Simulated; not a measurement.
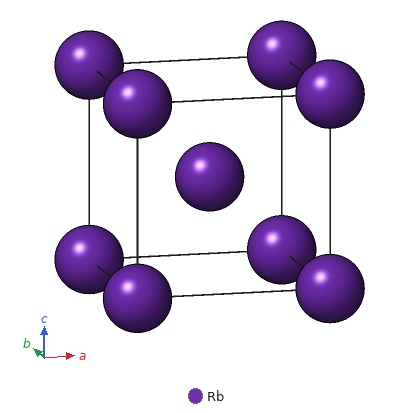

An orthographic spheres-only view of the structure, slightly off an axis. The frame is the conventional unit cell; atoms at its boundary are shown with their periodic copies.

Cell dimensions are a = 5.78 Å, b = 5.78 Å, c = 5.78 Å, α = 90.00°, β = 90.00°, γ = 90.00°.

Question: Determine the atoms per cell.

Answer: 2 (rubidium), counting shared atoms by their share.

Question: Which Bravais lattice does it have?

Answer: Body-centred cubic.

Question: State the space group and its number.

Answer: Im-3m (No. 229), with Rb on 2a.

Question: Which textbook structure type do you recognise?

Answer: Body-centred cubic (W type).

The structure was taken from a measured structure from the Crystallography Open Database. The cell was then strained or its atoms displaced on purpose. It was the input of a calculation with the program.

The PBEsol single point behind this took 3.6 s of wall time on one thread (processor not recorded). The program was a development build.
